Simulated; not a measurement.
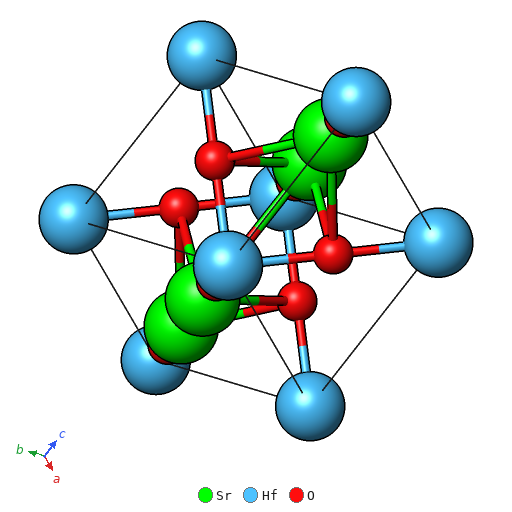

System: Sr₂HfO₄, space group I4/mmm (No. 139). The picture shows the cell.

Structure:
```xyz
7
Lattice="-2.0393 2.0393 6.3729 2.0393 -2.0393 6.3729 2.0393 2.0393 -6.3729" Properties=species:S:1:pos:R:3 pbc="T T T"
Sr    0.0000    0.0000    8.2507
Sr    0.0000    0.0000    4.4951
Hf    0.0000    0.0000    0.0000
O     0.0000    2.0393    0.0000
O     2.0393    0.0000    0.0000
O     0.0000    0.0000   10.6593
O     0.0000    0.0000    2.0865
```

Calculation: one atom of a crystal moved along a line, all else fixed, by plane-wave density functional theory with PAW datasets, free energies less that of the undisturbed cell; scalar-relativistic. Level: PBE, no spin polarisation.

- wave cutoff: 420 eV
- k mesh: 8×8×8
- occupations: Gaussian
- smearing width: 0.05 eV
- k shift: (0, 0, 0) (mesh steps)
- start: as given
- moved atom: 1
- direction: (1, 0, 0) (Cartesian unit vector)

What does the calculation give for the energy change and force along the direction (sum over moved atoms) against displacement? The displacement takes the values −0.60, −0.36, 0.00, 0.48 Å.

The energy rises on both sides of the starting structure, which is therefore the lowest of these points. The energy change is 0.5212 eV/cell at displacement −0.60 Å and 0.3167 eV/cell at 0.48 Å; the lowest computed point is at displacement 0.00 Å (0.0000 eV/cell). The force along the direction (sum over moved atoms) falls from 1.97 eV/Å at displacement −0.60 Å to −1.45 eV/Å at 0.48 Å, and changes sign near 0.00 Å.

```json
{"displacement (Å)": "-0.60", "energy change (eV/cell)": "0.5212", "force along the direction (sum over moved atoms) (eV/Å)": "1.97"}
{"displacement (Å)": "-0.36", "energy change (eV/cell)": "0.1701", "force along the direction (sum over moved atoms) (eV/Å)": "1.00"}
{"displacement (Å)": "0.00", "energy change (eV/cell)": "0.0000", "force along the direction (sum over moved atoms) (eV/Å)": "0.00"}
{"displacement (Å)": "0.48", "energy change (eV/cell)": "0.3167", "force along the direction (sum over moved atoms) (eV/Å)": "-1.45"}
```

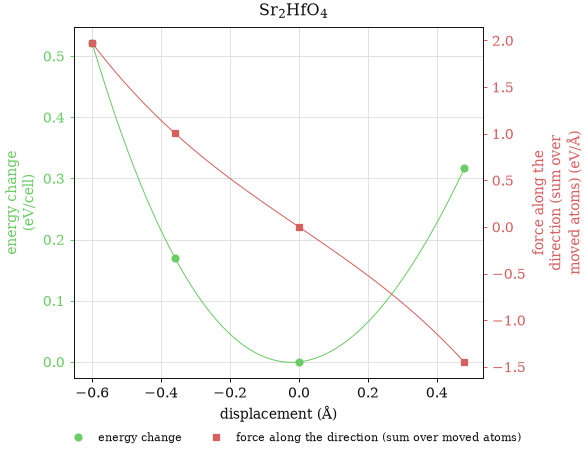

Limits of the calculation: reference crystal is not relaxed.

Time and hardware: 4 of the runs behind this (PBE single point; inputs of 7 atoms) took 16 to 66 s of wall time each, on 2 threads (processor not recorded). Launch command: `dft run input.yaml --threads 2 --pin off --max-ram 2560MiB --backend cpu --events-out ev --progress --plain --runs-dir out`. The program was a development build.
